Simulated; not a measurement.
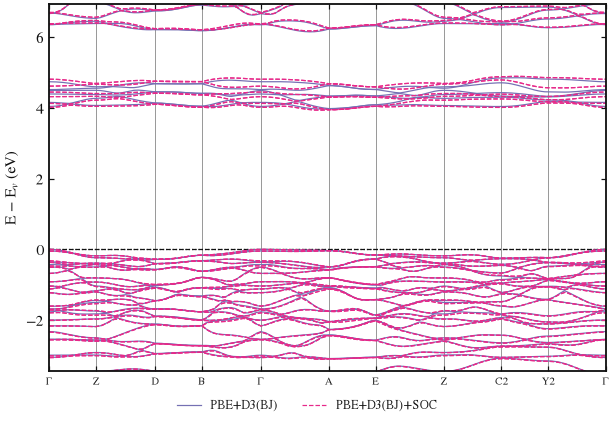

Band structures of HfCl₄, space group P2/c, 10 atoms in the cell, by two methods on the same cell. Each is counted from its own valence-band top.

> What changes from one method to the other?

PBE+D3(BJ) gives a gap of 3.97 eV along the path and PBE+D3(BJ)+SOC gives a gap of 3.94 eV along the path.

Settings. PBE+D3(BJ): DFT PBE+D3(BJ), scalar-relativistic, plane waves, PAW, no spin polarisation, 4×4×4 k mesh, 420 eV cutoff, Gaussian smearing of 0.02 eV. PBE+D3(BJ)+SOC: DFT PBE+D3(BJ), spin-orbit coupling, plane waves, PAW, 4×4×4 k mesh, 420 eV cutoff.

Run times: of two timed runs behind this (inputs of 10 atoms), the shorter took 2 min of wall time and the longer 8.9 min, on 2 threads of Arm Neoverse V2. The hosts were shared, so the times are rough. The program was a development build.
